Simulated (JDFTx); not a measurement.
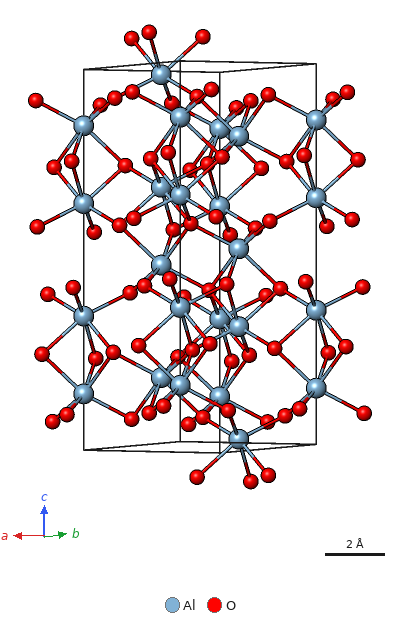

Fig. 1: The structure (ball-and-stick view of the cell 3 times as large as that of the calculation, set on its symmetry axes, seen at an oblique angle; bonded neighbours outside the cell are drawn too). An atom can appear more than once, as a periodic image. Near neighbours in the periodic cell (some may lie outside the picture): Al has 6 O at 1.85 to 1.97 Å; O has 4 Al at 1.85 to 1.97 Å.

Al$_{2}$O$_{3}$: band-structure run

- system: Al$_{2}$O$_{3}$ (R-3c, 10 atoms in the cell)
- method: Kohn-Sham DFT of a periodic cell, PBE, PseudoDojo-SR-PBE-0.5-standard, no spin polarisation (JDFTx 1.7.0 (patched build))

The structure derives from an entry of the Crystallography Open Database.

### The input
```
lattice \
    4.4980206081    -4.4980206081     0.0000000000 \
    2.5969334089     2.5969334089    -5.1938668179 \
    8.1860416085     8.1860416085     8.1860416085
coords-type Lattice
ion Al     0.8521600000     0.8521600000     0.8521600000 1
ion Al     0.6478400000     0.6478400000     0.6478400000 1
ion Al     0.1478400000     0.1478400000     0.1478400000 1
ion Al     0.3521600000     0.3521600000     0.3521600000 1
ion O      0.0566800000     0.7500000000     0.4433200000 1
ion O      0.7500000000     0.4433200000     0.0566800000 1
ion O      0.4433200000     0.0566800000     0.7500000000 1
ion O      0.9433200000     0.2500000000     0.5566800000 1
ion O      0.2500000000     0.5566800000     0.9433200000 1
ion O      0.5566800000     0.9433200000     0.2500000000 1

ion-species pseudo/Al.upf
ion-species pseudo/O.upf
elec-cutoff 42 336
elec-ex-corr gga-PBE
elec-smearing Fermi 0.0018374661
elec-n-bands 32
electronic-minimize nIterations 30 energyDiffThreshold 1e-06
davidson-band-ratio 1.3
forces-output-coords Cartesian
include path.kpoints
symmetries none
fix-electron-density run.$VAR

dump-name bands.$VAR
dump End Ecomponents EigStats BandEigs Kpoints Forces
```

### File path.kpoints
```
kpoint +0.0000000000 +0.0000000000 +0.0000000000 0.020000000000
kpoint +0.0833333333 +0.0000000000 +0.0000000000 0.020000000000
kpoint +0.1666666667 +0.0000000000 +0.0000000000 0.020000000000
kpoint +0.2500000000 +0.0000000000 +0.0000000000 0.020000000000
kpoint +0.3333333333 +0.0000000000 +0.0000000000 0.020000000000
kpoint +0.4166666667 +0.0000000000 +0.0000000000 0.020000000000
kpoint +0.5000000000 +0.0000000000 +0.0000000000 0.020000000000
kpoint +0.5000000000 +0.0467520959 -0.0467520959 0.020000000000
kpoint +0.5000000000 +0.0935041918 -0.0935041918 0.020000000000
kpoint +0.5000000000 +0.1402562877 -0.1402562877 0.020000000000
kpoint +0.5000000000 +0.1870083835 -0.1870083835 0.020000000000
kpoint +0.5000000000 +0.2337604794 -0.2337604794 0.020000000000
kpoint +0.7662395206 +0.5000000000 +0.2337604794 0.020000000000
kpoint +0.7129916165 +0.5000000000 +0.2870083835 0.020000000000
kpoint +0.6597437123 +0.5000000000 +0.3402562877 0.020000000000
kpoint +0.6064958082 +0.5000000000 +0.3935041918 0.020000000000
kpoint +0.5532479041 +0.5000000000 +0.4467520959 0.020000000000
kpoint +0.5000000000 +0.5000000000 +0.5000000000 0.020000000000
kpoint +0.4166666667 +0.4166666667 +0.4166666667 0.020000000000
kpoint +0.3333333333 +0.3333333333 +0.3333333333 0.020000000000
kpoint +0.2500000000 +0.2500000000 +0.2500000000 0.020000000000
kpoint +0.1666666667 +0.1666666667 +0.1666666667 0.020000000000
kpoint +0.0833333333 +0.0833333333 +0.0833333333 0.020000000000
kpoint +0.0000000000 +0.0000000000 +0.0000000000 0.020000000000
kpoint +0.0407644711 +0.0000000000 -0.0407644711 0.020000000000
kpoint +0.0815289422 +0.0000000000 -0.0815289422 0.020000000000
kpoint +0.1222934132 +0.0000000000 -0.1222934132 0.020000000000
kpoint +0.1630578843 +0.0000000000 -0.1630578843 0.020000000000
kpoint +0.2038223554 +0.0000000000 -0.2038223554 0.020000000000
kpoint +0.2445868265 +0.0000000000 -0.2445868265 0.020000000000
kpoint +0.2853512976 +0.0000000000 -0.2853512976 0.020000000000
kpoint +0.3261157686 +0.0000000000 -0.3261157686 0.020000000000
kpoint +0.3668802397 +0.0000000000 -0.3668802397 0.020000000000
kpoint +0.6331197603 +0.3668802397 +0.0000000000 0.020000000000
kpoint +0.5665598801 +0.4334401199 +0.0000000000 0.020000000000
kpoint +0.5000000000 +0.5000000000 +0.0000000000 0.020000000000
kpoint +0.5665598801 +0.5665598801 +0.1168802397 0.020000000000
kpoint +0.6331197603 +0.6331197603 +0.2337604794 0.020000000000
kpoint +0.6109331336 +0.6109331336 +0.2781337329 0.020000000000
kpoint +0.5887465069 +0.5887465069 +0.3225069863 0.020000000000
kpoint +0.5665598801 +0.5665598801 +0.3668802397 0.020000000000
kpoint +0.5443732534 +0.5443732534 +0.4112534931 0.020000000000
kpoint +0.5221866267 +0.5221866267 +0.4556267466 0.020000000000
kpoint +0.5000000000 +0.5000000000 +0.5000000000 0.020000000000
kpoint +0.5000000000 +0.0000000000 +0.0000000000 0.020000000000
kpoint +0.5532479041 +0.0733760479 +0.0733760479 0.020000000000
kpoint +0.6064958082 +0.1467520959 +0.1467520959 0.020000000000
kpoint +0.6597437123 +0.2201281438 +0.2201281438 0.020000000000
kpoint +0.7129916165 +0.2935041918 +0.2935041918 0.020000000000
kpoint +0.7662395206 +0.3668802397 +0.3668802397 0.020000000000
```

Run on 1 thread of Intel Xeon @ 2.90GHz (Ice Lake), 16 GiB of memory available, shared host.

Run as:
```bash
jdftx -c 1 -i bands.in -o bands.out
```

### What the program printed
```
*************** JDFTx 1.7.0 (patched build) ***************

Input parsed successfully to the following command list (including defaults):
[... the input with its defaults ...]

---------- Initializing the Grid ----------
R =
[      4.49802     -4.49802            0  ]
[      2.59693      2.59693     -5.19387  ]
[      8.18604      8.18604      8.18604  ]
unit cell volume = 573.73
G =
[   0.698439   0.403244    0.25585  ]
[  -0.698439   0.403244    0.25585  ]
[ 7.58399e-18  -0.806488    0.25585  ]
Minimum fftbox size, Smin = [  80  80  80  ]
Chosen fftbox size, S = [  80  80  80  ]

---------- Initializing tighter grid for wavefunction operations ----------
R =
[      4.49802     -4.49802            0  ]
[      2.59693      2.59693     -5.19387  ]
[      8.18604      8.18604      8.18604  ]
unit cell volume = 573.73
G =
[   0.698439   0.403244    0.25585  ]
[  -0.698439   0.403244    0.25585  ]
[ 7.58399e-18  -0.806488    0.25585  ]
Minimum fftbox size, Smin = [  60  60  60  ]
Chosen fftbox size, S = [  60  60  60  ]

---------- Exchange Correlation functional ----------
Initalized PBE GGA exchange.
Initalized PBE GGA correlation.

---------- Setting up pseudopotentials ----------
Width of ionic core gaussian charges (only for fluid interactions / plotting) set to 0

Reading pseudopotential file 'pseudo/Al.upf':
  'Al' pseudopotential, 'PBE' functional
  Generated using ONCVPSP code by D. R. Hamann
  3 valence electrons, 2 orbitals, 6 projectors, 1001 radial grid points, with lMax = 2
    3S    l: 0   occupation:  2.0   eigenvalue: -0.284914
    3P    l: 1   occupation:  1.0   eigenvalue: -0.099668
  Core radius for overlap checks: 1.74 bohrs.

Reading pseudopotential file 'pseudo/O.upf':
  'O' pseudopotential, 'PBE' functional
  Generated using ONCVPSP code by D. R. Hamann
  6 valence electrons, 2 orbitals, 5 projectors, 936 radial grid points, with lMax = 2
    2S    l: 0   occupation:  2.0   eigenvalue: -0.880572
    2P    l: 1   occupation:  4.0   eigenvalue: -0.331869
  Core radius for overlap checks: 1.39 bohrs.

Initialized 2 species with 10 total atoms.

Folded 50 k-points by 1x1x1 to 50 k-points.

---------- Setting up k-points, bands, fillings ----------
No reducable k-points.
Computing the number of bands and number of electrons
Calculating initial fillings.
nElectrons:  48.000000   nBands: 32   nStates: 50

----- Setting up reduced wavefunction bases (one per k-point) -----
average nbasis = 7457.240 , ideal nbasis = 7458.910

---------- Setting up ewald sum ----------
Optimum gaussian width for ewald sums = 2.306166 bohr.
Real space sum over 729 unit cells with max indices [  4  4  4  ]
Reciprocal space sum over 4913 terms with max indices [  8  8  8  ]

---------- Allocating electronic variables ----------
Reading n from file 'run.n' ... done
Initializing wave functions:  linear combination of atomic orbitals

----------- Band structure minimization -------------
Minimization will be done independently for each quantum number.

---- Minimization of quantum number:     0  [ +0.0000000 +0.0000000 +0.0000000 ]  0.040000000 ----
BandDavidson: Iter:   0  Eband: +0.296191873268867
BandDavidson: Iter:   1  Eband: +0.271743352117131  dEband: -2.444852e-02
BandDavidson: Iter:   2  Eband: +0.268426891429624  dEband: -3.316461e-03
BandDavidson: Iter:   3  Eband: +0.267656569064406  dEband: -7.703224e-04
[... 1075 lines of inner loops ...]
BandDavidson: Iter:  17  Eband: +0.267107407633013  dEband: -1.451857e-06
BandDavidson: Iter:  18  Eband: +0.267106459070411  dEband: -9.485626e-07
BandDavidson: Converged (dEband<1.000000e-06)
	FillingsUpdate:  mu: +0.467380053  nElectrons: 48.000000

Dumping 'bands.eigStats' ...
	eMin: -0.420733 at state 0 ( [ +0.000000 +0.000000 +0.000000 ] spin 0 )
	HOMO: +0.283668 at state 0 ( [ +0.000000 +0.000000 +0.000000 ] spin 0 )
	mu  : +0.467380
	LUMO: +0.513996 at state 23 ( [ +0.000000 +0.000000 +0.000000 ] spin 0 )
	eMax: +0.756986 at state 35 ( [ +0.500000 +0.500000 +0.000000 ] spin 0 )
	HOMO-LUMO gap: +0.230328
	Optical gap  : +0.230328 at state 0 ( [ +0.000000 +0.000000 +0.000000 ] spin 0 )
Done!
```

### Key numbers

- outcome: converged
- space group (tolerance 0.01 Å): R-3c (167)
- electrons treated: 48
- gap on the band path: 6.27 eV
- wall time: 3.6 min
- peak memory: 0.36 GiB

### Remarks

Points of doubt noted for this run: coarse mesh. The k-point mesh may be coarse for a cell of this size, so the results may not be converged.
